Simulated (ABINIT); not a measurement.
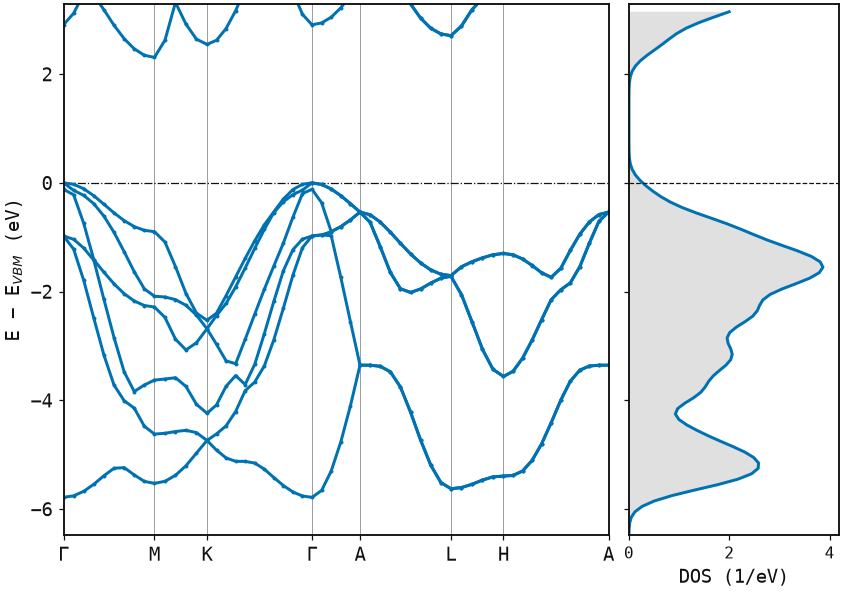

Band structure and density of states. Energies are counted from the top of the valence band. The path runs straight from each named point to the next. The DOS curve is built from the levels of the k mesh with Gaussians 0.55 eV wide, which also blur the band edges; ripples of that width can come from the mesh.

Input of the run:

```
# Datasets: ground state, then fixed potential
ndtset 2

# Pseudopotentials
pp_dirpath "./"
pseudos "P.GGA_PBE-JTH.xml, Al.GGA_PBE-JTH.xml"

# Structure
acell 3.8634827889 3.8634827889 6.34144315 Angstrom
rprim
     1.0000000000     0.0000000000     0.0000000000
    -0.5000000000     0.8660254038     0.0000000000
     0.0000000000     0.0000000000     1.0000000000
ntypat 2
znucl 15 13
natom 4
typat 1 1 2 2
xred
     0.6666666667     0.3333333333     0.8749310000
     0.3333333333     0.6666666667     0.3749310000
     0.6666666667     0.3333333333     0.5000690000
     0.3333333333     0.6666666667     0.0000690000

# Plane-wave basis
ecut 24.0
pawecutdg 46.0

# Exchange and correlation
ixc -497498
usekden 1
pawxcdev 0

# Bands and occupations
occopt 3
tsmear 0.00183747

# SCF cycle
nstep 100

# Output
iomode 3
prtwf 0
prteig 0
prtebands 0
enunit 1
prtden1 1
prtkden1 1

# Dataset 1
kptopt1 1
ngkpt1 8 8 4
nshiftk1 1
shiftk1 0.0 0.0 0.0
nband1 12
tolvrs1 1.0e-7

# Dataset 2: bands along G-M-K-G-A-L-H-A
iscf2 -2
getden2 1
getkden2 1
nband2 18
nbdbuf2 4
tolwfr2 1.0e-11
kptopt2 -7
ndivsm2 5
prteig2 1
kptbounds2
     0.0000000000     0.0000000000     0.0000000000
     0.5000000000     0.0000000000     0.0000000000
     0.3333333333     0.3333333333     0.0000000000
     0.0000000000     0.0000000000     0.0000000000
     0.0000000000     0.0000000000     0.5000000000
     0.5000000000     0.0000000000     0.5000000000
     0.3333333333     0.3333333333     0.5000000000
     0.0000000000     0.0000000000     0.5000000000
```

System: wurtzite AlP, space group P6_3mc, 4 atoms in the cell.

Method: r2SCAN, JTH PAW PBE v2.0, no spin polarisation, no spin-orbit coupling, 8×8×4 k mesh, 653 eV cutoff (ABINIT 10.8.3 (patched build)).

> Metal, semiconductor or insulator, and what is the gap?

The bands leave a gap. The gap along this path is 2.31 eV and indirect, from the valence-band top at Γ to the conduction-band bottom at M; the smallest direct gap is 2.91 eV, at Γ.

> What are the direct gaps at Γ, L and M?

The direct gaps are 2.91 eV at Γ, 4.41 eV at L and 3.21 eV at M.

The PAW data sets were made with another functional. LDA, GGA and most meta-GGA functionals understate gaps. The usual form of AlP is zincblende.

Run time: the r2SCAN band structure behind this (4 atoms in its input) took 5.2 min on one thread of Intel Xeon Platinum 8259CL (Skylake/Cascade Lake). Launch command: `abinit run.abi > log 2>&1`. The host was shared with other jobs, which can slow a run.
